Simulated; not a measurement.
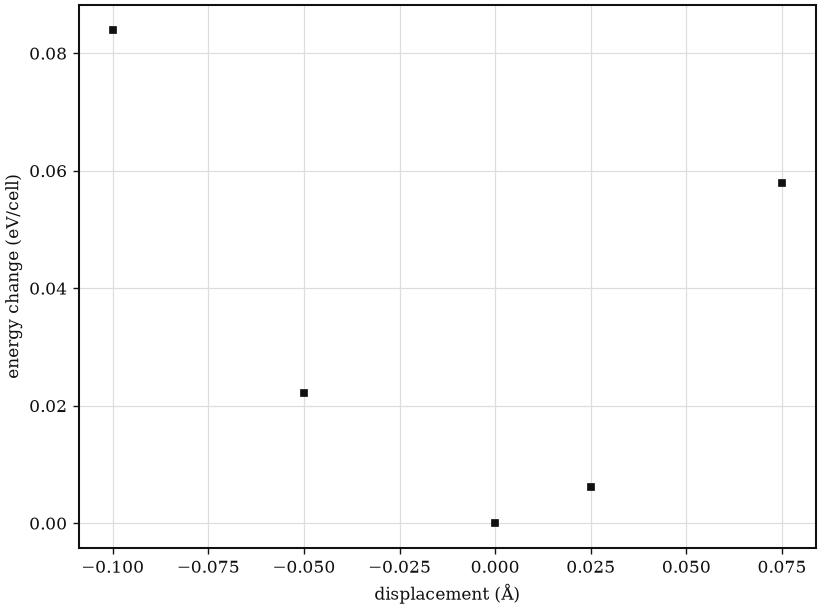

The plot gives the computed energy change against displacement.

How it was computed, with an electronic-structure code: all atoms of one element of a crystal moved along a line, all else fixed, by plane-wave density functional theory with PAW datasets, free energies less that of the undisturbed cell, pressure positive in compression; scalar-relativistic. Level: PBEsol, no spin polarisation.

Question: For which of these solids was it computed?
A. ZrPbO₃, Pm-3m (No. 221), 14.2 Å³/atom, moved element Pb, direction [0.0, -0.70711, -0.70711]
B. Ga₂AsP, R3m (No. 160), 21.5 Å³/atom, moved element Ga, direction [0.0, -0.94889, -0.31561]
C. MoS₂, P-6m2 (No. 187), 26.6 Å³/atom, moved element S, direction [0.0, 0.0, -1.0]

Answer: B, Ga₂AsP: energy change from 0.0000 eV/cell to 0.0840 eV/cell. The others give: MoS₂, energy change from 0.00 eV/cell to 1.85 eV/cell; ZrPbO₃, energy change from −0.0189 eV/cell to 0.0000 eV/cell.

For Ga₂AsP, limits of the calculation: reference crystal is not relaxed.

Run times: 22 of the runs behind this (PBEsol single point; inputs of 4 to 9 atoms) took 6.5 s to 5 min of wall time each (median 31 s), on 1 to 2 threads of Intel Xeon at 2.5 GHz (Skylake/Cascade Lake) or Intel Xeon at 2.7 GHz. The hosts were shared, and the program was a development build.
